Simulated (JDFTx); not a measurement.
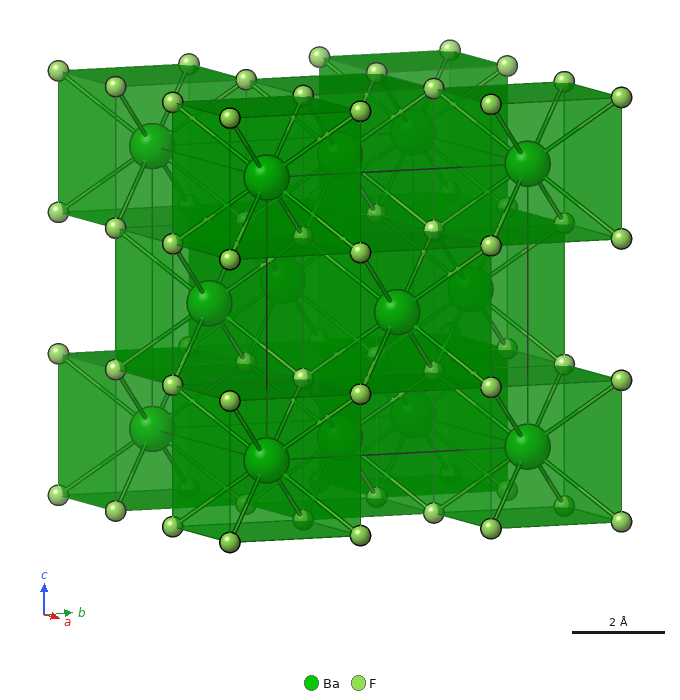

Figure 1. The structure (polyhedral view of the cell 4 times as large as that of the calculation, set on its symmetry axes, seen slightly off an axis; polyhedra are completed across the faces of the cell).

**Run report: BaF$_{2}$, band-structure run**

System: BaF$_{2}$ (3 atoms in the cell).
Method: Kohn-Sham DFT of a periodic cell, BLYP, PseudoDojo-SR-PBE-0.5-standard, no spin polarisation (JDFTx 1.7.0 (patched build)).

The structure derives from an entry of the Crystallography Open Database. The run did not end well.

Input file:
```
lattice \
    0.0000000000     5.8582454726     5.8582454726 \
    5.8582454726     0.0000000000     5.8582454726 \
    5.8582454726     5.8582454726     0.0000000000
coords-type Cartesian
ion Ba     0.0000000000     0.0000000000     0.0000000000 1
ion F      8.7873682090     8.7873682090     8.7873682090 1
ion F      2.9291227363     2.9291227363     2.9291227363 1

ion-species pseudo/Ba.upf
ion-species pseudo/F.upf
elec-cutoff 42 336
elec-ex-corr gga-x-b88 gga-c-lyp
elec-smearing Fermi 0.0018374661
elec-n-bands 18
electronic-minimize nIterations 30 energyDiffThreshold 1e-06
davidson-band-ratio 1.3
forces-output-coords Cartesian
include path.kpoints
symmetries none
fix-electron-density run.$VAR

dump-name bands.$VAR
dump End Ecomponents EigStats BandEigs Kpoints Forces
```

File path.kpoints:
```
kpoint +0.0000000000 +0.0000000000 +0.0000000000 0.020000000000
kpoint +0.0714285714 +0.0000000000 +0.0714285714 0.020000000000
kpoint +0.1428571429 +0.0000000000 +0.1428571429 0.020000000000
kpoint +0.2142857143 +0.0000000000 +0.2142857143 0.020000000000
kpoint +0.2857142857 +0.0000000000 +0.2857142857 0.020000000000
kpoint +0.3571428571 +0.0000000000 +0.3571428571 0.020000000000
kpoint +0.4285714286 +0.0000000000 +0.4285714286 0.020000000000
kpoint +0.5000000000 +0.0000000000 +0.5000000000 0.020000000000
kpoint +0.5000000000 +0.0833333333 +0.5833333333 0.020000000000
kpoint +0.5000000000 +0.1666666667 +0.6666666667 0.020000000000
kpoint +0.5000000000 +0.2500000000 +0.7500000000 0.020000000000
kpoint +0.4375000000 +0.3125000000 +0.7500000000 0.020000000000
kpoint +0.3750000000 +0.3750000000 +0.7500000000 0.020000000000
kpoint +0.3281250000 +0.3281250000 +0.6562500000 0.020000000000
kpoint +0.2812500000 +0.2812500000 +0.5625000000 0.020000000000
kpoint +0.2343750000 +0.2343750000 +0.4687500000 0.020000000000
kpoint +0.1875000000 +0.1875000000 +0.3750000000 0.020000000000
kpoint +0.1406250000 +0.1406250000 +0.2812500000 0.020000000000
kpoint +0.0937500000 +0.0937500000 +0.1875000000 0.020000000000
kpoint +0.0468750000 +0.0468750000 +0.0937500000 0.020000000000
kpoint +0.0000000000 +0.0000000000 +0.0000000000 0.020000000000
kpoint +0.0833333333 +0.0833333333 +0.0833333333 0.020000000000
kpoint +0.1666666667 +0.1666666667 +0.1666666667 0.020000000000
kpoint +0.2500000000 +0.2500000000 +0.2500000000 0.020000000000
kpoint +0.3333333333 +0.3333333333 +0.3333333333 0.020000000000
kpoint +0.4166666667 +0.4166666667 +0.4166666667 0.020000000000
kpoint +0.5000000000 +0.5000000000 +0.5000000000 0.020000000000
kpoint +0.5250000000 +0.4500000000 +0.5250000000 0.020000000000
kpoint +0.5500000000 +0.4000000000 +0.5500000000 0.020000000000
kpoint +0.5750000000 +0.3500000000 +0.5750000000 0.020000000000
kpoint +0.6000000000 +0.3000000000 +0.6000000000 0.020000000000
kpoint +0.6250000000 +0.2500000000 +0.6250000000 0.020000000000
kpoint +0.5625000000 +0.2500000000 +0.6875000000 0.020000000000
kpoint +0.5000000000 +0.2500000000 +0.7500000000 0.020000000000
kpoint +0.5000000000 +0.2916666667 +0.7083333333 0.020000000000
kpoint +0.5000000000 +0.3333333333 +0.6666666667 0.020000000000
kpoint +0.5000000000 +0.3750000000 +0.6250000000 0.020000000000
kpoint +0.5000000000 +0.4166666667 +0.5833333333 0.020000000000
kpoint +0.5000000000 +0.4583333333 +0.5416666667 0.020000000000
kpoint +0.5000000000 +0.5000000000 +0.5000000000 0.020000000000
kpoint +0.4791666667 +0.4791666667 +0.5416666667 0.020000000000
kpoint +0.4583333333 +0.4583333333 +0.5833333333 0.020000000000
kpoint +0.4375000000 +0.4375000000 +0.6250000000 0.020000000000
kpoint +0.4166666667 +0.4166666667 +0.6666666667 0.020000000000
kpoint +0.3958333333 +0.3958333333 +0.7083333333 0.020000000000
kpoint +0.3750000000 +0.3750000000 +0.7500000000 0.020000000000
kpoint +0.6250000000 +0.2500000000 +0.6250000000 0.020000000000
kpoint +0.5833333333 +0.1666666667 +0.5833333333 0.020000000000
kpoint +0.5416666667 +0.0833333333 +0.5416666667 0.020000000000
kpoint +0.5000000000 +0.0000000000 +0.5000000000 0.020000000000
```

Command:
```bash
jdftx -c 1 -i bands.in -o bands.out
```

What the program printed:
```
*************** JDFTx 1.7.0 (patched build) ***************

Input parsed successfully to the following command list (including defaults):
[... the input with its defaults ...]

---------- Initializing the Grid ----------
R =
[            0      5.85825      5.85825  ]
[      5.85825            0      5.85825  ]
[      5.85825      5.85825            0  ]
unit cell volume = 402.099
G =
[  -0.536269   0.536269   0.536269  ]
[   0.536269  -0.536269   0.536269  ]
[   0.536269   0.536269  -0.536269  ]
Minimum fftbox size, Smin = [  72  72  72  ]
Chosen fftbox size, S = [  72  72  72  ]

---------- Initializing tighter grid for wavefunction operations ----------
R =
[            0      5.85825      5.85825  ]
[      5.85825            0      5.85825  ]
[      5.85825      5.85825            0  ]
unit cell volume = 402.099
G =
[  -0.536269   0.536269   0.536269  ]
[   0.536269  -0.536269   0.536269  ]
[   0.536269   0.536269  -0.536269  ]
Minimum fftbox size, Smin = [  52  52  52  ]
Chosen fftbox size, S = [  54  54  54  ]

---------- Exchange Correlation functional ----------
Initialized LibXC exchange functional 'Becke 88'
Initialized LibXC correlation functional 'Lee, Yang & Parr'

---------- Setting up pseudopotentials ----------
Width of ionic core gaussian charges (only for fluid interactions / plotting) set to 0

Reading pseudopotential file 'pseudo/Ba.upf':
  'Ba' pseudopotential, 'PBE' functional
  Generated using ONCVPSP code by D. R. Hamann
  10 valence electrons, 3 orbitals, 8 projectors, 1001 radial grid points, with lMax = 3
    5S    l: 0   occupation:  2.0   eigenvalue: -1.237518
    5P    l: 1   occupation:  6.0   eigenvalue: -0.688554
    6S    l: 0   occupation:  2.0   eigenvalue: -0.118700
  Core radius for overlap checks: 2.05 bohrs.

Reading pseudopotential file 'pseudo/F.upf':
  'F' pseudopotential, 'PBE' functional
  Generated using ONCVPSP code by D. R. Hamann
  7 valence electrons, 2 orbitals, 5 projectors, 832 radial grid points, with lMax = 2
    2S    l: 0   occupation:  2.0   eigenvalue: -1.098789
    2P    l: 1   occupation:  5.0   eigenvalue: -0.408344
  Core radius for overlap checks: 1.56 bohrs.

Initialized 2 species with 3 total atoms.

Folded 50 k-points by 1x1x1 to 50 k-points.

---------- Setting up k-points, bands, fillings ----------
No reducable k-points.
Computing the number of bands and number of electrons
Calculating initial fillings.
nElectrons:  24.000000   nBands: 18   nStates: 50

----- Setting up reduced wavefunction bases (one per k-point) -----
average nbasis = 5220.840 , ideal nbasis = 5227.579

---------- Setting up ewald sum ----------
Optimum gaussian width for ewald sums = 2.486850 bohr.
Real space sum over 1331 unit cells with max indices [  5  5  5  ]
Reciprocal space sum over 3375 terms with max indices [  7  7  7  ]

---------- Allocating electronic variables ----------
Reading n from file 'run.n' ... done
Initializing wave functions:  linear combination of atomic orbitals
Note: number of bands (18) exceeds available atomic orbitals (13)

----------- Band structure minimization -------------
Minimization will be done independently for each quantum number.

---- Minimization of quantum number:     0  [ +0.0000000 +0.0000000 +0.0000000 ]  0.040000000 ----
BandDavidson: Iter:   0  Eband: +0.105259508560785
BandDavidson: Iter:   1  Eband: +0.063795210046261  dEband: -4.146430e-02
BandDavidson: Iter:   2  Eband: +0.049724717635139  dEband: -1.407049e-02
BandDavidson: Iter:   3  Eband: +0.048750801411050  dEband: -9.739162e-04
[... 1470 lines of inner loops ...]
BandDavidson: Iter:  30  Eband: +0.055349830915883  dEband: -1.055101e-06
BandDavidson: None of the convergence criteria satisfied after 30 iterations.
BandMinimize: None of the convergence criteria satisfied for 23 of 50 quantum numbers.
	FillingsUpdate:  mu: +0.300000000  nElectrons: 24.000000

Dumping 'bands.eigStats' ...
	eMin: -0.716120 at state 20 ( [ +0.000000 +0.000000 +0.000000 ] spin 0 )
	HOMO: +0.124703 at state 15 ( [ +0.234375 +0.234375 +0.468750 ] spin 0 )
	mu  : +0.300000
	LUMO: +0.377965 at state 0 ( [ +0.000000 +0.000000 +0.000000 ] spin 0 )
	eMax: +0.586863 at state 33 ( [ +0.500000 +0.250000 -0.250000 ] spin 0 )
	HOMO-LUMO gap: +0.253262
	Optical gap  : +0.257002 at state 0 ( [ +0.000000 +0.000000 +0.000000 ] spin 0 )
WARNING: the last solve of the electrons (or of bands or displaced states from it) ended unconverged.
Done!
```

What the run reported:

| quantity | value |
| --- | --- |
| outcome | not converged |
| space group (tolerance 0.01 Å) | Fm-3m (225) |
| electrons treated | 24 |
| gap on the band path | 6.89 eV |
| hardware | 1 thread of Arm Neoverse V2, 24 GiB of memory available, shared host |
| wall time | 2.1 min |
| peak memory | 0.17 GiB |

What went wrong:

The run did not converge. Its last values are not results. Notes on the run: WARNING: the last solve of the electrons (or of bands or displaced states from it) ended unconverged. Points of doubt noted for this run: top bands loose at some k.
